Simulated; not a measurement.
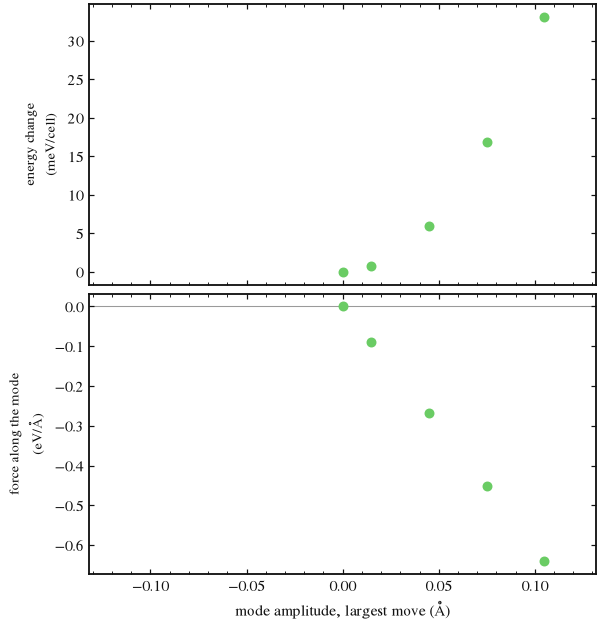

Plotted: energy change and force along the mode against mode amplitude for Si₂Ni, space group Fm-3m (No. 225).

Starting cell:
```xyz
6
Lattice="0.0000 -2.7234 -2.7234 -2.7234 0.0000 -2.7234 2.7234 2.7234 -5.4468" Properties=species:S:1:pos:R:3 pbc="T T T"
Si    1.3617    1.3617   -4.0851
Si   -1.3617   -1.3617   -4.0851
Si    1.3617    1.3617   -6.8085
Si   -1.3617   -1.3617   -6.8085
Ni    0.0000    0.0000   -5.4468
Ni    0.0000   -2.7234   -2.7234
```

Displacement pattern for amplitude 1 (x, y, z for each atom, in the order of the cell):
```json
{"atom": "Si1", "x": "-0.58", "y": "0.29", "z": "-0.29"}
{"atom": "Si2", "x": "0.58", "y": "-0.29", "z": "0.29"}
{"atom": "Si3", "x": "0.58", "y": "-0.29", "z": "0.29"}
{"atom": "Si4", "x": "-0.58", "y": "0.29", "z": "-0.29"}
{"atom": "Ni5", "x": "-0.82", "y": "0.41", "z": "-0.41"}
{"atom": "Ni6", "x": "0.82", "y": "-0.41", "z": "0.41"}
```

Calculation: a normal mode of the cell frozen into a crystal at growing amplitude, by plane-wave density functional theory with PAW datasets, free energies less that of the undisturbed cell; scalar-relativistic. Level: PBE, no spin polarisation.

- wave cutoff: 420 eV
- k mesh: 12×12×14
- occupations: Gaussian
- smearing width: 0.15 eV
- k shift: (0, 0, 0) (mesh steps)
- start: relaxed

The points at mode amplitude −0.09, −0.03, 0.06 and 0.12 follow from computed ones by symmetry.

The points at mode amplitude −0.120 Å, −0.090 Å, −0.060 Å, −0.030 Å, 0.030 Å, 0.060 Å, 0.090 Å and 0.120 Å are left out of the plot. What values does the calculation give there?

```
mode amplitude, largest move (Å)  energy change (meV/cell)  force along the mode (eV/Å)
                          -0.120                      43.5                         0.74
                          -0.090                      24.2                         0.54
                          -0.060                      10.7                         0.36
                          -0.030                       2.7                         0.18
                           0.030                       2.7                        -0.18
                           0.060                      10.7                        -0.36
                           0.090                      24.2                        -0.54
                           0.120                      43.5                        -0.74
```

Keep in mind: no spin polarisation, a magnetic state may lie lower.

Cost: 9 of the runs behind this (PBE single point; inputs of 6 atoms) needed 47 to 85 s of wall time each (median 72 s), on 2 threads of Intel Xeon at 2.7 GHz. Launch command: `dft run input.yaml --threads 2 --pin off --max-ram 5120MiB --backend cpu --events-out ev --progress --plain --runs-dir out`. The hosts were shared, and the program was a development build.
